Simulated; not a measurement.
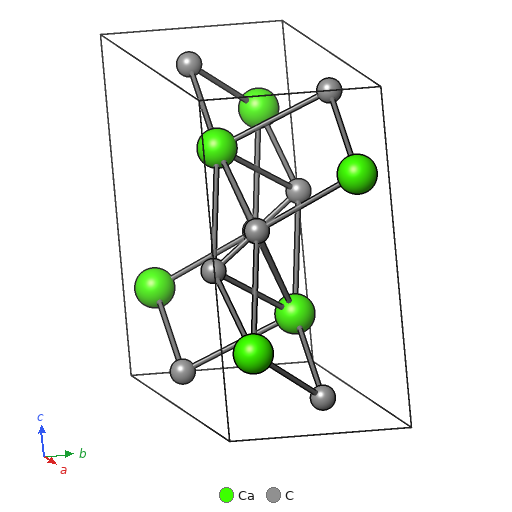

System: CaC₂, space group C2/c (No. 15). The picture shows the conventional cell.

Starting cell:
```yaml
crystal:
  lattice:
    - [3.25934, -2.04351, 0.03370]
    - [3.25934, 2.04351, 0.03370]
    - [-2.09989, 0.00000, 6.98106]
  atoms:
    - { symbol: Ca, position: [0.17215, 0.82785, 0.75000] }
    - { symbol: Ca, position: [0.82785, 0.17215, 0.25000] }
    - { symbol: C, position: [0.42455, 0.14531, 0.56074] }
    - { symbol: C, position: [0.85469, 0.57545, 0.93926] }
    - { symbol: C, position: [0.14531, 0.42455, 0.06074] }
    - { symbol: C, position: [0.57545, 0.85469, 0.43926] }
```

How it was computed, with an electronic-structure code: perturbation theory at the zone centre of a relaxed insulator, optical modes (intensities summed over a level), dielectric tensors and Born charges, a negative frequency is imaginary, spin-unpolarised plane waves. Level: PBEsol.

- periodic directions: 3
- potentials: PAW
- wave cutoff: 420 eV
- k mesh: 6×6×4

Predict the infrared spectrum of the zone-centre phonons.

The strongest infrared line is at 251.3 cm⁻¹, followed by 289.3 (72 % of it), 294.7 (68 % of it) and 227.7 (28 % of it).

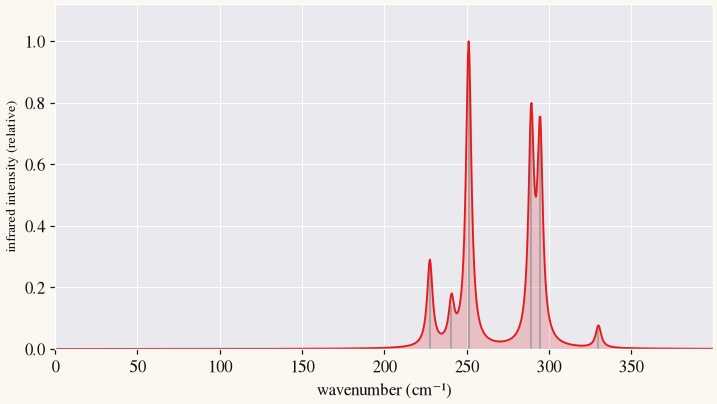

Lines are broadened by Lorentzians of 4 cm⁻¹ full width; the spectrum is scaled to its strongest line. These are zero-field (TO) frequencies; inactive modes don't show.

Run time: the PBEsol phonon run behind this took 71 s on 4 threads of Arm Neoverse V1, with a peak memory of 1 GiB. Launch command: `dft run input.yaml --threads 4 --pin off --max-ram 5529MiB --backend cpu --events-out ev --progress --plain --runs-dir out`. The host was shared with other jobs. The program was a development build.
